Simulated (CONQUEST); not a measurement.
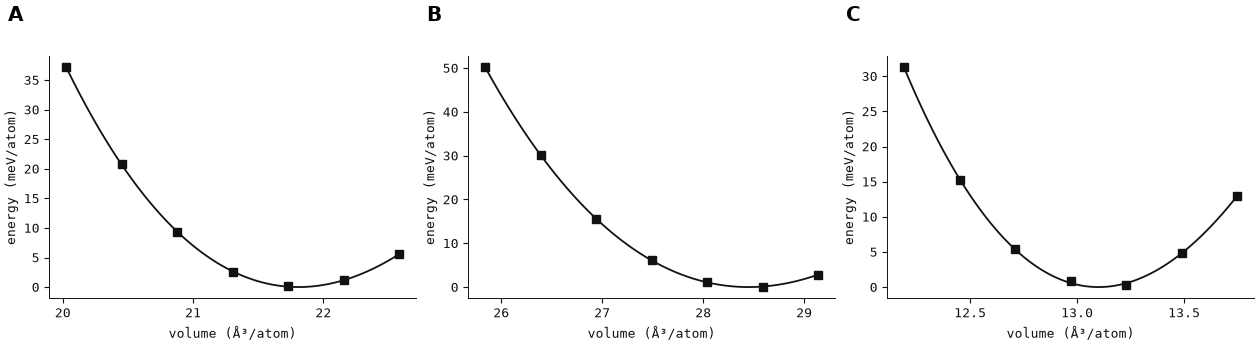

Each panel shows the energy against volume for one of these solids: CdO, Fm-3m (No. 225); GaAgS₂, I-42d (No. 122); InAs, F-43m (No. 216).

How it was computed, with CONQUEST 1.3: DFT in numerical atomic orbitals with pseudopotentials, no spin polarisation; energies at scaled volumes of the given cell, shape and fractions fixed, counted from the fit's minimum, third-order Birch-Murnaghan fit. Level: PBEsol.

Q: Match the panels to the solids.

A: A is GaAgS₂ (energy from 0.13 meV/atom to 37.20 meV/atom, V0 21.81 Å³/atom, B0 69.5 GPa); B is InAs (energy from 0.09 meV/atom to 50.23 meV/atom, V0 28.45 Å³/atom, B0 56.7 GPa); C is CdO (energy from 0.35 meV/atom to 31.31 meV/atom, V0 13.1 Å³/atom, B0 141 GPa).

For GaAgS₂, limits of the calculation: shape and atomic fractions are frozen while scaling, which makes layered, chain and framework solids too stiff.

Time and hardware: 3 timed runs behind this (PBEsol equation of state) needed 9 to 18 min of wall time each, on one thread of Intel Xeon Platinum 8259CL (Skylake/Cascade Lake) or Intel Xeon Platinum 8488C (Sapphire Rapids). The hosts were shared with other jobs.
